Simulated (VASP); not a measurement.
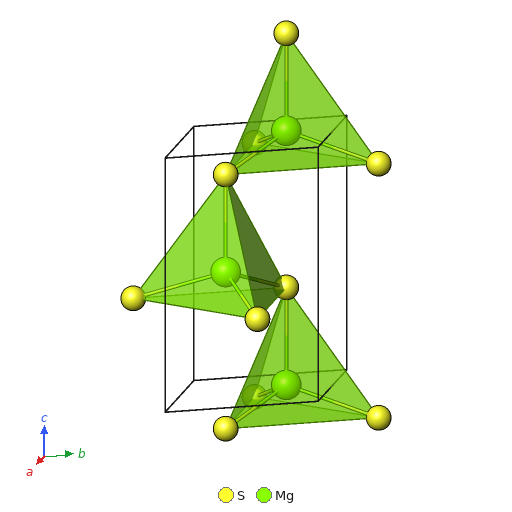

System: MgS, space group P6_3mc (No. 186). The picture shows the conventional cell.

Input file:
```
PREC = Accurate
ENCUT = 520
EDIFF = 1E-7
ISMEAR = -1
SIGMA = 0.05
LREAL = False
LASPH = True
NELM = 100
ALGO = Normal
ISIF = 2
LWAVE = False
LCHARG = False
GGA = PS
NBANDS = 16
```

Run as:
```bash
cat potpaw_PBE.64/S/POTCAR potpaw_PBE.64/Mg/POTCAR > POTCAR
mpirun -np 1 vasp_std > vasp.out
```

Method: plane-wave DFT, no spin polarisation; energies at scaled volumes of the given cell, shape and fractions fixed, counted from the fit's minimum, third-order Birch-Murnaghan fit (VASP 6.6.1). Level: PBEsol.

- k mesh: 8×8×4
- occupations: Fermi–Dirac
- smearing width: 0.05 eV
- potentials: VASP PAW PBE potentials, recommended
- wave cutoff: 520 eV

What does the calculation give for the energy and pressure against volume? The volume takes the values 21.31, 21.76, 22.22, 22.67, 23.12, 23.58, 24.03 Å³/atom.

A third-order Birch–Murnaghan fit gives V0 = 22.52 Å³/atom, B0 = 58.4 GPa and B′ = 4.1. The energy is 13.07 meV/atom at volume 21.31 Å³/atom and 16.47 meV/atom at 24.03 Å³/atom; the lowest computed point is at volume 22.67 Å³/atom (0.17 meV/atom). The pressure falls from 3.59 GPa at volume 21.31 Å³/atom to −3.34 GPa at 24.03 Å³/atom, and changes sign near 22.52 Å³/atom.

```tsv
volume (Å³/atom)	energy (meV/atom)	pressure (GPa)
21.31	13.07	3.59
21.76	4.94	2.12
22.22	0.78	0.79
22.67	0.17	-0.40
23.12	2.79	-1.48
23.58	8.32	-2.46
24.03	16.47	-3.34
```

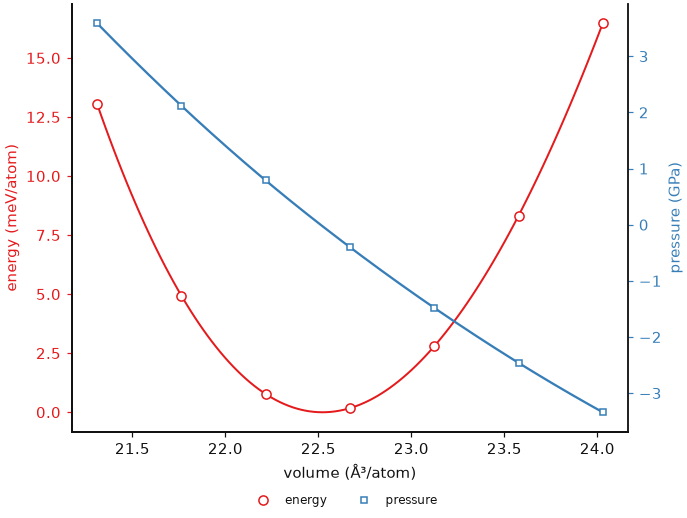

Caveats: the atomic fractions, and in a volume scan the shape, are frozen while scaling, which makes layered, chain and framework solids too stiff.

Wall time of the runs with 4 atoms in the input: PBEsol single point, 33 s; PBEsol equation of state (6 runs), 32 s to 3.9 min each. They ran on one MPI rank of Intel Xeon Platinum 8259CL (Skylake/Cascade Lake). This isn't a like-for-like benchmark. The hosts were shared with other jobs, which can slow a run.
